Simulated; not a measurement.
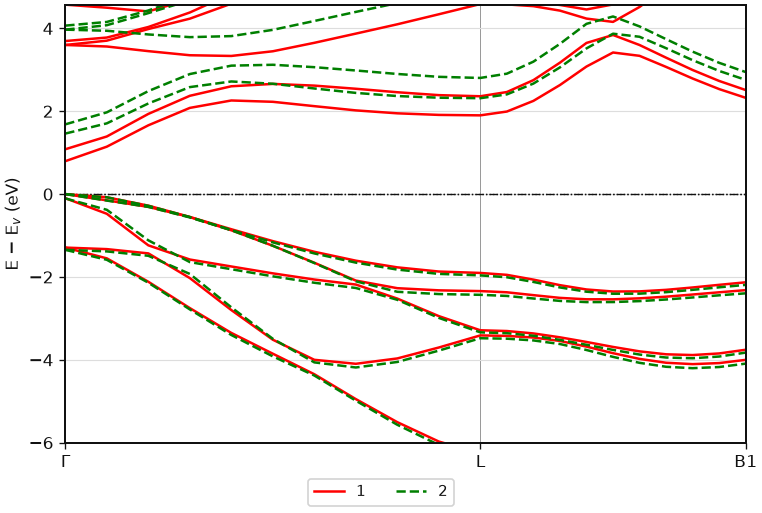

Band structures of Ga$_{2}$AsP, space group R3m (No. 160), 4 atoms in the primitive cell (a = 3.930 Å, c = 19.252 Å (hexagonal axes)), by two methods on the same cell. Each is counted from its own valence-band top.

Which curve is which? The methods: r2SCAN, LDA.

1 is LDA; 2 is r2SCAN. LDA gives a gap of 0.79 eV along the path and r2SCAN gives a gap of 1.46 eV along the path.

Settings. LDA: all-electron LAPW, no spin polarisation, no spin-orbit coupling, 8×8×8 k mesh, Fermi-Dirac smearing of 0.05 eV. r2SCAN: all-electron LAPW, no spin polarisation, no spin-orbit coupling, 8×8×8 k mesh, Fermi-Dirac smearing of 0.05 eV.

In reduced coordinates of the cell that was run, L is (0.5, 0, 0) and B1 is (0.5, 0.188, −0.188). Spin-orbit coupling is left out, which matters for As. LDA, GGA and most meta-GGA functionals understate gaps. The cell comes from a database of computed structures, and whether it is the stable form of this composition wasn't checked.

Wall-clock times with 4 atoms in the input: LDA band structure, 58 s; r2SCAN band structure, 70 s. They ran on 2 threads of Intel Xeon Platinum 8259CL (Skylake/Cascade Lake). This isn't a like-for-like benchmark. The hosts were shared with other jobs. The program was a development build.
